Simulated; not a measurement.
**Ti3GeC2: geometry relaxation (part 2 of 2)**

Continued. System: Ti3GeC2 (P6₃/mmc, 12 atoms in the cell). Method: DFT PBE, scalar-relativistic, plane waves, PAW, no spin polarisation; cutoff 420 eV, 15×15×2 k-mesh, Gaussian smearing of 0.1 eV. The structure derives from a Materials Project entry.

Geometry of the input (Å; fractional positions):
```
3.0923  0.0000  0.0000
-1.5462  2.6780  0.0000
0.0000  0.0000  17.8136
Ti 0.6667  0.3333  0.8670
Ti 0.3333  0.6667  0.1330
Ti 0.3333  0.6667  0.3670
Ti 0.6667  0.3333  0.6330
Ti 0.0000  0.0000  0.0000
Ti 0.0000  0.0000  0.5000
Ge 0.0000  0.0000  0.7500
Ge 0.0000  0.0000  0.2500
C  0.6667  0.3333  0.4280
C  0.3333  0.6667  0.5720
C  0.3333  0.6667  0.9280
C  0.6667  0.3333  0.0720
```

```
basis re-selected at this cell: Δ(F+E_penalty+E_count) = -1.082e-3 eV, ΔP = +0.008 GPa vs the last step (what re-selecting the basis moved, of the pressure what is left beyond the Pulay correction that the steps carried, after the strain that the cell walked since its last selection, with what the two solves' SCF thresholds leave and, on support functions, any second-order correction that the steps lacked; it is no measure of the basis error at this ecutwfc). This SCF's stress stands 1.40e-2 GPa from its target on what of the cell is left free (relax.cell.stress_tol is 5.00e-2 GPa) and its largest allowed force component is 2.08e-3 eV/Å (relax.f_tol is 5.00e-3 eV/Å): within both
SCF converged after 9 iterations
Free energy (F): -24602.018200 eV
Harris-Foulkes:  -24602.018200 eV  (|F-HF|=3.64e-12)
Internal energy: -24601.997028 eV  (E = F + TS)
E sigma→0 (E₀):  -24602.007614 eV
Entropy (-TS):   -0.021172 eV (-1.764 meV/atom)
Fermi energy:    14.254970 eV
--- Per-component energies (eV) ---
  E_band       = -929.476562
  E_kinetic    = 2221.941091
  E_local      = -8878.611955  (includes V_loc(G=0)·N_el)
  E_nonlocal   = 979.248347
  E_hartree    = 3763.929021
  E_xc         = -938.855495
  E_vxc        = -1113.712748  (∫ρ·V_xc dr)
  E_paw        = -10714.800829  (= ΣΔE_a)
  E_vpaw       = -1666.201025  (= ΣTr[D̂ρ^β])
  E_aug_tail   = 0.001685  (compensation charges beyond the density's cutoff)
  E_ewald      = -11034.848895
  E_smearing   = -0.021172  (= −TS)
  E_closure    = 0.000000  (closes the sum)
  Σ components = -24602.018200   (vs F -24602.018200, Δ=0.00e0)
--- Forces (eV/Å), atoms counted from 1 ---
  atom   1  Ti    -0.00000000    -0.00000000    -0.00161026
  atom   2  Ti    -0.00000000     0.00000000     0.00161026
  atom   3  Ti     0.00000000     0.00000000    -0.00161026
  atom   4  Ti     0.00000000    -0.00000000     0.00161026
  atom   5  Ti    -0.00000000     0.00000000     0.00000000
  atom   6  Ti     0.00000000     0.00000000     0.00000000
  atom   7  Ge    -0.00000000     0.00000000     0.00000000
  atom   8  Ge    -0.00000000     0.00000000     0.00000000
  atom   9  C      0.00000000     0.00000000     0.00207780
  atom  10  C     -0.00000000    -0.00000000    -0.00207780
  atom  11  C      0.00000000     0.00000000     0.00207780
  atom  12  C      0.00000000     0.00000000    -0.00207780
  max |Σ_I F_I| component: 1.48e-16 eV/Å
--- Stress (GPa, compression-positive) ---
        0.014028       0.000000       0.000000
       -0.000000       0.014028       0.000000
        0.000000       0.000000       0.013277
  P = ⅓ Tr σ = 0.0138 GPa (0.138 kbar)
--- Band table (eV; the first three rows and the last of 54) ---
  k-point 0: bands = ["-42.6204", "-42.6202", "-42.6068", "-42.6066", "-42.5028", "-42.5028", "-19.1357", "-19.1313", "-18.9631", "-18.9556", "-18.7272", "-18.7272", "-18.7271", "-18.7271", "-18.7208", "-18.7208", "-18.7207", "-18.7207", "-18.6836", "-18.6805", "-18.6080", "-18.6080", "-18.6080", "-18.6080", "-10.2480", "-10.2480", "-10.2480", "-10.2480", "-10.1212", "-10.1212", "-10.1212", "-10.1212", "-10.1210", "-10.1210", "1.9885", "2.2273", "2.6637", "3.4174", "3.6538", "4.3015", "8.2161", "8.9014", "9.9783", "11.2659", "11.2659", "11.2812", "11.2812", "11.4668", "11.6288", "12.4395", "12.4395", "12.4821", "12.4821", "12.7563", "14.6317", "14.6582", "14.6582", "14.6784", "14.6784", "14.7875", "15.5541", "15.5541", "15.6392", "15.6392", "15.6871", "15.6871", "15.7054", "15.7054", "16.6788", "16.6788"]
  k-point 1: bands = ["-42.6203", "-42.6203", "-42.6067", "-42.6067", "-42.5028", "-42.5028", "-19.1335", "-19.1335", "-18.9593", "-18.9593", "-18.7272", "-18.7272", "-18.7272", "-18.7272", "-18.7208", "-18.7208", "-18.7208", "-18.7208", "-18.6820", "-18.6820", "-18.6080", "-18.6080", "-18.6080", "-18.6080", "-10.2480", "-10.2480", "-10.2480", "-10.2480", "-10.1212", "-10.1212", "-10.1212", "-10.1212", "-10.1210", "-10.1210", "2.0780", "2.0780", "2.9743", "2.9743", "4.0712", "4.0712", "8.4955", "8.4955", "10.5846", "10.5846", "11.2734", "11.2734", "11.2734", "11.2734", "12.3895", "12.3895", "12.4607", "12.4607", "12.4607", "12.4607", "14.6682", "14.6682", "14.6682", "14.6682", "14.7164", "14.7164", "15.6078", "15.6078", "15.6078", "15.6078", "15.6833", "15.6833", "15.6833", "15.6833", "16.7023", "16.7023"]
  k-point 2: bands = ["-42.6181", "-42.6180", "-42.6050", "-42.6047", "-42.5015", "-42.5014", "-19.1300", "-19.1258", "-18.9628", "-18.9556", "-18.7438", "-18.7433", "-18.7398", "-18.7393", "-18.7317", "-18.7316", "-18.7242", "-18.7241", "-18.6783", "-18.6759", "-18.6202", "-18.6201", "-18.6102", "-18.6102", "-10.2484", "-10.2484", "-10.2451", "-10.2451", "-10.1226", "-10.1226", "-10.1215", "-10.1215", "-10.1193", "-10.1193", "2.0727", "2.3018", "2.7477", "3.4875", "3.6903", "4.3218", "8.3162", "8.9854", "9.9255", "11.0889", "11.2958", "11.3103", "11.3110", "11.5175", "11.6011", "12.2635", "12.4277", "12.4458", "12.4663", "12.7453", "14.5213", "14.5550", "14.5962", "14.7028", "14.7340", "14.8191", "15.2333", "15.3923", "15.4540", "15.5399", "15.7239", "15.7753", "15.8335", "15.8683", "16.6395", "16.6915"]
  k-point 53: bands = ["-42.5589", "-42.5589", "-42.5588", "-42.5588", "-42.4688", "-42.4688", "-19.0177", "-19.0177", "-19.0100", "-19.0100", "-19.0094", "-19.0094", "-18.9384", "-18.9384", "-18.9360", "-18.9360", "-18.9343", "-18.9343", "-18.7611", "-18.7611", "-18.7600", "-18.7600", "-18.7079", "-18.7079", "-10.2178", "-10.2178", "-10.2158", "-10.2158", "-10.1450", "-10.1450", "-10.1426", "-10.1426", "-10.0772", "-10.0772", "4.4619", "4.4619", "4.4620", "4.4620", "7.4204", "7.4204", "9.6752", "9.6752", "10.1120", "10.1120", "10.3605", "10.3605", "10.6148", "10.6148", "10.7964", "10.7964", "11.3522", "11.3522", "11.6059", "11.6059", "11.9171", "11.9171", "12.1237", "12.1237", "14.3352", "14.3352", "15.2338", "15.2338", "15.9085", "15.9085", "16.3261", "16.3261", "16.4784", "16.4784", "16.5247", "16.5247"]
--- Relaxed structure (5 steps of the walk, 5 accepted, 1 SCFs on fresh bases) ---
  F+E_penalty+E_count = -24602.01820029 eV   max|allowed force component| = 2.078e-3 eV/Å   (the final SCF, on the basis selected at the relaxed cell)
  cell:  # Å, volume = 148.6374 Å³
    - [3.095518734294702, -5.870476416870145e-37, 0.0]
    - [-1.547759367147351, 2.680797861789864, 0.0]
    - [0.0, 0.0, 17.911443376022948]
  atoms:
    - { symbol: Ti, position: [0.6666666666666665, 0.33333333333333326, 0.8679361579047257] }
    - { symbol: Ti, position: [0.33333333333333326, 0.6666666666666665, 0.13206384209527436] }
    - { symbol: Ti, position: [0.33333333333333326, 0.6666666666666665, 0.36793615790472556] }
    - { symbol: Ti, position: [0.6666666666666665, 0.33333333333333326, 0.6320638420952741] }
    - { symbol: Ti, position: [-2.1513947106975039e-35, -2.3722268582251156e-36, 1.1262048773965493e-37] }
    - { symbol: Ti, position: [-4.853620556642085e-35, -6.679691416581247e-35, 0.49999999999999994] }
    - { symbol: Ge, position: [-5.952934928203552e-34, -3.309006759133697e-33, 0.7499999999999999] }
    - { symbol: Ge, position: [1.3396757458769247e-33, 3.882586242643496e-33, 0.24999999999999997] }
    - { symbol: C, position: [0.6666666666666665, 0.33333333333333326, 0.42845774925066743] }
    - { symbol: C, position: [0.33333333333333326, 0.6666666666666665, 0.5715422507493324] }
    - { symbol: C, position: [0.33333333333333326, 0.6666666666666665, 0.9284577492506672] }
    - { symbol: C, position: [0.6666666666666665, 0.33333333333333326, 0.07154225074933251] }
```

Trajectory as extended XYZ (Å, eV, eV/Å), 6 frames, from step=1 to step=6
```
12
Lattice="3.0923 0.0000 0.0000 -1.5462 2.6780 0.0000 0.0000 0.0000 17.8136" Properties=species:S:1:pos:R:3:forces:R:3 step=1 energy=-24602.00874 pressure_GPa=1.01
Ti    1.5462    0.8927   15.4445    0.0000   0.0000   0.1390
Ti    0.0000    1.7854    2.3691    0.0000   0.0000  -0.1390
Ti    0.0000    1.7854    6.5377    0.0000   0.0000   0.1390
Ti    1.5462    0.8927   11.2759    0.0000   0.0000  -0.1390
Ti    0.0000    0.0000    0.0000    0.0000   0.0000   0.0000
Ti    0.0000    0.0000    8.9068    0.0000   0.0000   0.0000
Ge    0.0000    0.0000   13.3602    0.0000   0.0000   0.0000
Ge    0.0000    0.0000    4.4534    0.0000   0.0000   0.0000
C     1.5462    0.8927    7.6238    0.0000   0.0000   0.0328
C     0.0000    1.7854   10.1898    0.0000   0.0000  -0.0328
C     0.0000    1.7854   16.5306    0.0000   0.0000   0.0328
C     1.5462    0.8927    1.2830    0.0000   0.0000  -0.0328
12
Lattice="3.0987 0.0000 0.0000 -1.5494 2.6836 0.0000 0.0000 0.0000 17.9473" Properties=species:S:1:pos:R:3:forces:R:3 step=2 energy=-24602.01342 pressure_GPa=-0.48
Ti    1.5494    0.8945   15.5871    0.0000   0.0000  -0.0822
Ti    0.0000    1.7891    2.3602    0.0000   0.0000   0.0822
Ti    0.0000    1.7891    6.6134    0.0000   0.0000  -0.0822
Ti    1.5494    0.8945   11.3339    0.0000   0.0000   0.0822
Ti    0.0000    0.0000    0.0000    0.0000   0.0000   0.0000
Ti    0.0000    0.0000    8.9736    0.0000   0.0000   0.0000
Ge    0.0000    0.0000   13.4605    0.0000   0.0000   0.0000
Ge    0.0000    0.0000    4.4868    0.0000   0.0000   0.0000
C     1.5494    0.8945    7.6961    0.0000   0.0000  -0.0434
C     0.0000    1.7891   10.2512    0.0000   0.0000   0.0434
C     0.0000    1.7891   16.6698    0.0000   0.0000  -0.0434
C     1.5494    0.8945    1.2775    0.0000   0.0000   0.0434
12
Lattice="3.0946 0.0000 0.0000 -1.5473 2.6800 0.0000 0.0000 0.0000 17.9231" Properties=species:S:1:pos:R:3:forces:R:3 step=3 energy=-24602.01703 pressure_GPa=-0.03
Ti    1.5473    0.8933   15.5559    0.0000   0.0000   0.0090
Ti    0.0000    1.7867    2.3672    0.0000   0.0000  -0.0090
Ti    0.0000    1.7867    6.5944    0.0000   0.0000   0.0090
Ti    1.5473    0.8933   11.3287    0.0000   0.0000  -0.0090
Ti    0.0000    0.0000    0.0000    0.0000   0.0000   0.0000
Ti    0.0000    0.0000    8.9616    0.0000   0.0000   0.0000
Ge    0.0000    0.0000   13.4423    0.0000   0.0000   0.0000
Ge    0.0000    0.0000    4.4808    0.0000   0.0000   0.0000
C     1.5473    0.8933    7.6797    0.0000   0.0000  -0.0047
C     0.0000    1.7867   10.2434    0.0000   0.0000   0.0047
C     0.0000    1.7867   16.6412    0.0000   0.0000  -0.0047
C     1.5473    0.8933    1.2819    0.0000   0.0000   0.0047
12
Lattice="3.0958 0.0000 0.0000 -1.5479 2.6810 0.0000 0.0000 0.0000 17.9073" Properties=species:S:1:pos:R:3:forces:R:3 step=4 energy=-24602.01712 pressure_GPa=0.01
Ti    1.5479    0.8937   15.5422    0.0000   0.0000   0.0018
Ti    0.0000    1.7874    2.3651    0.0000   0.0000  -0.0018
Ti    0.0000    1.7874    6.5885    0.0000   0.0000   0.0018
Ti    1.5479    0.8937   11.3188    0.0000   0.0000  -0.0018
Ti    0.0000    0.0000    0.0000    0.0000   0.0000   0.0000
Ti    0.0000    0.0000    8.9536    0.0000   0.0000   0.0000
Ge    0.0000    0.0000   13.4305    0.0000   0.0000   0.0000
Ge    0.0000    0.0000    4.4768    0.0000   0.0000   0.0000
C     1.5479    0.8937    7.6727    0.0000   0.0000  -0.0036
C     0.0000    1.7874   10.2346    0.0000   0.0000   0.0036
C     0.0000    1.7874   16.6263    0.0000   0.0000  -0.0036
C     1.5479    0.8937    1.2810    0.0000   0.0000   0.0036
12
Lattice="3.0955 0.0000 0.0000 -1.5478 2.6808 0.0000 0.0000 0.0000 17.9114" Properties=species:S:1:pos:R:3:forces:R:3 step=5 energy=-24602.01712 pressure_GPa=0.01
Ti    1.5478    0.8936   15.5460    0.0000   0.0000  -0.0017
Ti    0.0000    1.7872    2.3655    0.0000   0.0000   0.0017
Ti    0.0000    1.7872    6.5903    0.0000   0.0000  -0.0017
Ti    1.5478    0.8936   11.3212    0.0000   0.0000   0.0017
Ti    0.0000    0.0000    0.0000    0.0000   0.0000   0.0000
Ti    0.0000    0.0000    8.9557    0.0000   0.0000   0.0000
Ge    0.0000    0.0000   13.4336    0.0000   0.0000   0.0000
Ge    0.0000    0.0000    4.4779    0.0000   0.0000   0.0000
C     1.5478    0.8936    7.6743    0.0000   0.0000   0.0020
C     0.0000    1.7872   10.2371    0.0000   0.0000  -0.0020
C     0.0000    1.7872   16.6300    0.0000   0.0000   0.0020
C     1.5478    0.8936    1.2814    0.0000   0.0000  -0.0020
12
Lattice="3.0955 0.0000 0.0000 -1.5478 2.6808 0.0000 0.0000 0.0000 17.9114" Properties=species:S:1:pos:R:3:forces:R:3 step=6 energy=-24602.01820 pressure_GPa=0.01
Ti    1.5478    0.8936   15.5460    0.0000   0.0000  -0.0016
Ti    0.0000    1.7872    2.3655    0.0000   0.0000   0.0016
Ti    0.0000    1.7872    6.5903    0.0000   0.0000  -0.0016
Ti    1.5478    0.8936   11.3212    0.0000   0.0000   0.0016
Ti    0.0000    0.0000    0.0000    0.0000   0.0000   0.0000
Ti    0.0000    0.0000    8.9557    0.0000   0.0000   0.0000
Ge    0.0000    0.0000   13.4336    0.0000   0.0000   0.0000
Ge    0.0000    0.0000    4.4779    0.0000   0.0000   0.0000
C     1.5478    0.8936    7.6743    0.0000   0.0000   0.0021
C     0.0000    1.7872   10.2371    0.0000   0.0000  -0.0021
C     0.0000    1.7872   16.6300    0.0000   0.0000   0.0021
C     1.5478    0.8936    1.2814    0.0000   0.0000  -0.0021
```

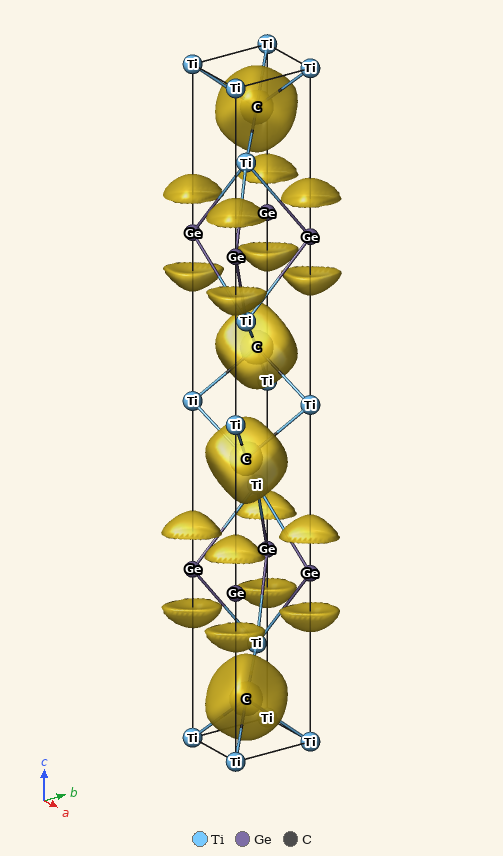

Fig. 1: Isosurface of the electron localisation function at 0.6 (yellow), seen slightly off an axis. Only the valence region is drawn (cores and ρ < 0.01 e/Å³ removed). Sticks mark near contacts. The outline is the cell set on symmetry axes. Profiles from the grid: Ti–C (2.09 Å): the ELF is about 0.30 at the midpoint (no shared pair; the contact is polar). Ti–Ge (2.77 Å): the ELF is about 0.40 at the midpoint; no localised pair between them. Core electrons are frozen (PAW), so the fields are smoothed inside the atomic spheres.

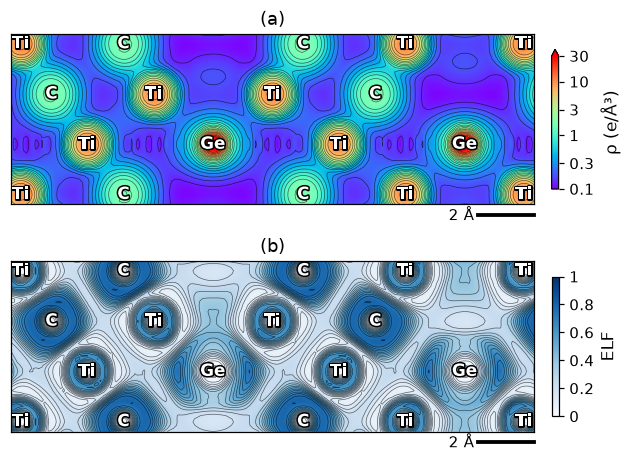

Fig. 2: (a) valence electron density; (b) ELF on the (110) plane of the conventional cell. Ti–C (2.09 Å): ρ at the midpoint is about 0.59 e/Å³; the ELF is about 0.30 at the midpoint; no shared pair; the contact is polar. Ti–Ge (2.77 Å): the density is about 0.25 e/Å³ at the midpoint; the ELF is about 0.40 at the midpoint (no shared electron pair). Ti–C (2.20 Å): the density is about 0.47 e/Å³ at the midpoint; the ELF is about 0.25 at the midpoint; a polar contact without a shared pair, in a metal. Away from the nuclei the density in this plane falls to 0.1 e/Å³ at its lowest. The strong features right at Ti lie inside the PAW spheres (semicore, d or f shells) and say nothing about bonding.

Cost: a run of the PBE cell relaxation behind this (12 atoms in its input) took 65 s (wall time) on 4 threads of Arm Neoverse V1, with a peak memory of 0.88 GiB. Command: `dft run input.yaml --threads 4 --pin off --max-ram 10240MiB --backend cpu --events-out ev --progress --plain --runs-dir out`. The host was shared, and the program was a development build.
